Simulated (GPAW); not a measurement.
System: fluorite-type HfO$_{2}$, space group Fm-3m, 3 atoms in the primitive cell; cubic a = 5.115 Å. Starting point: PBE, GPAW PAW data sets (gpaw-data 1.2.1), no spin polarisation, no spin-orbit coupling, 4×4×4 k mesh, 600 eV cutoff, Fermi-Dirac smearing of 0.001 eV (GPAW 26.7.0). Many-body step: G0W0 with response cutoff 150 eV, frequency model plasmon pole and response bands 139, extrapolated in the response cutoff.

In PBE the smallest gap over these k points is 3.73 eV, with direct gaps of 3.73 eV at X and 4.41 eV at Γ.

Question: What does G0W0 give?

Answer: Over the k points that were corrected, the smallest gap goes from 3.73 eV in PBE (direct at X) to 5.37 eV in G0W0 (direct at X), a change of +1.64 eV (+44 %). Counted from the valence top, the lowest empty level moves by +1.64 eV at X and +1.82 eV at Γ: a spread of 0.18 eV on a mean of 1.73 eV, so one scissor shift describes this level well. The top filled level also moves against the valence top, by −0.09 eV at Γ. The quasiparticle weight (renormalisation factor) lies between 0.78 and 0.84 for the top filled and first empty levels.

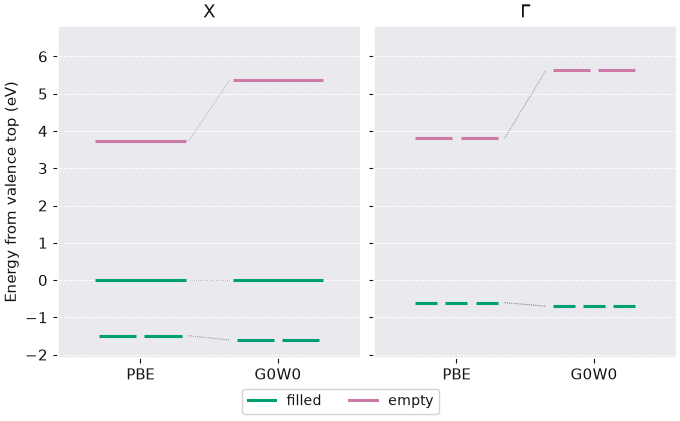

Levels at X and Γ in PBE and in G0W0, each set counted from its own valence top. Degenerate partners of corrected states are drawn at the same energy.

```csv
k point,PBE direct gap (eV),G0W0 direct gap (eV)
X,3.73,5.37
Γ,4.41,6.33
```

The k mesh is coarse (spacing up to 0.53 Å⁻¹), so the values aren't converged. The quasiparticle gap is taken among the few k points that were corrected. The long-wavelength limit can be off by several per cent where d states take part. Spin-orbit coupling is left out, which matters for Hf. The usual form of HfO2 is monoclinic (baddeleyite). The mesh is finite, so these values aren't fully converged.

A run of the GPAW calculation behind this (3 atoms in its input) needed 4.3 min of wall time on one thread of AMD EPYC 7R43 (Zen 3). The host was shared with other jobs.
